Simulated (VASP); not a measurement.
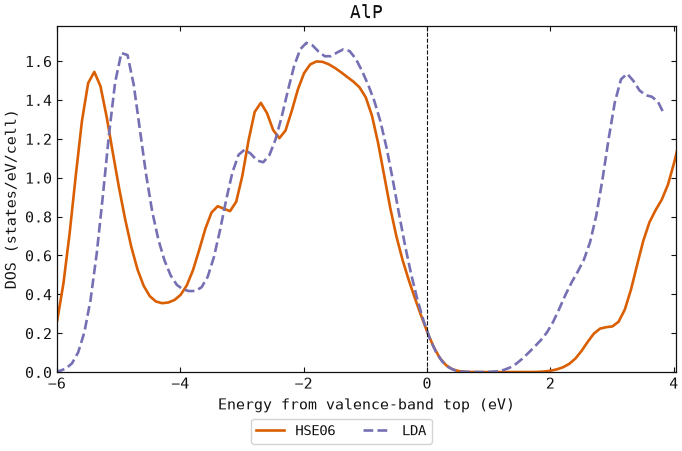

Total densities of states of zincblende AlP, space group F-43m (No. 216), 2 atoms in the primitive cell (cubic a = 5.506 Å), by two methods on the same cell. The DOS curves are built from the levels of the k mesh with Gaussians 0.55 eV wide, which also blur the band edges; ripples of that width can come from the mesh. Each is counted from its own valence-band top.

> What changes from one method to the other?

HSE06 gives a gap of 2.33 eV and LDA gives a gap of 1.49 eV. No single filled peak stands out in both curves.

Settings. HSE06: VASP PAW PBE potentials, release 64 (Al, P), no spin polarisation, no spin-orbit coupling, 8×8×8 k mesh, 450 eV cutoff, Gaussian smearing of 0.02 eV (VASP). LDA: VASP PAW LDA potentials, release 64 (Al, P), no spin polarisation, no spin-orbit coupling, 10×10×10 k mesh, 450 eV cutoff, Gaussian smearing of 0.02 eV (VASP 6.6.1).

Gaps are the smallest over all k points computed. The cell was derived from a database entry in an earlier step, so it needn't be the measured one. LDA, GGA and most meta-GGA functionals understate gaps. HSE06: the PAW data sets were made with another functional.

Wall time of the runs with 2 atoms in the input: LDA band structure, 12 s; HSE06 band structure, 14 min. They ran on 2 MPI ranks of Intel Xeon Platinum 8488C (Sapphire Rapids). Launch command: `mpirun -np 2 vasp_std > vasp.out`. The times give a sense of scale, and aren't a controlled comparison. The hosts were shared with other jobs, which can slow a run.
